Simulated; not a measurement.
The cell of CsPbF3 in space group Pm-3m. The cell is taken from coordinates from a relaxation with the program, DFT PBE, scalar-relativistic, plane waves, PAW.

```
CELL_PARAMETERS angstrom
4.90539 0.00000 0.00000
0.00000 4.90539 0.00000
0.00000 0.00000 4.90539
ATOMIC_POSITIONS crystal
Cs 0.50000 0.50000 0.50000
Pb 0.00000 0.00000 0.00000
F 0.50000 0.00000 0.00000
F 0.00000 0.50000 0.00000
F 0.00000 0.00000 0.50000
```

Bond valence s = exp((R0 − d)/b), R0 fitted to published crystal structures with b = 0.37 Å; R0 in Å: Cs+–F 2.283; Pb2+–F 2.042.

**Calculate the bond-valence sums (anions within 5 Å).**

| site | x, y, z | formal valence | bond-valence sum | difference |
| --- | --- | --- | --- | --- |
| Cs1 | 0.500, 0.500, 0.500 | +1 | 0.49 | -0.51 |
| Pb1 | 0.000, 0.000, 0.000 | +2 | 1.98 | -0.02 |
| F1 | 0.500, 0.000, 0.000 | −1 | 0.82 | -0.18 |

The global instability index (root mean square of the differences over all atoms) is 0.27 v.u.: above 0.2, which by the usual rule of thumb marks a strained structure, or a parameter that doesn't suit the bond. Cells relaxed with PBE tend to have slightly long bonds, which would lower such sums; a cell held at other lengths needn't follow.

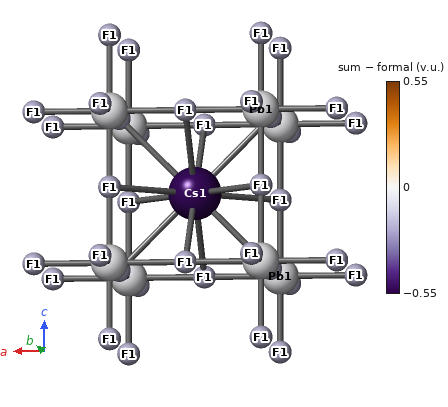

Atoms coloured by sum less the size of the formal valence, view from a free direction.

Time and hardware: a run of the PBE cell relaxation behind this (5 atoms in its input) took 10 s on one thread of Arm Neoverse V1. Command: `dft run input.yaml --threads 1 --pin off --max-ram 2560MiB --backend cpu --events-out ev --progress --plain --runs-dir out`. The host was shared, so the time is rough. The program was a development build.
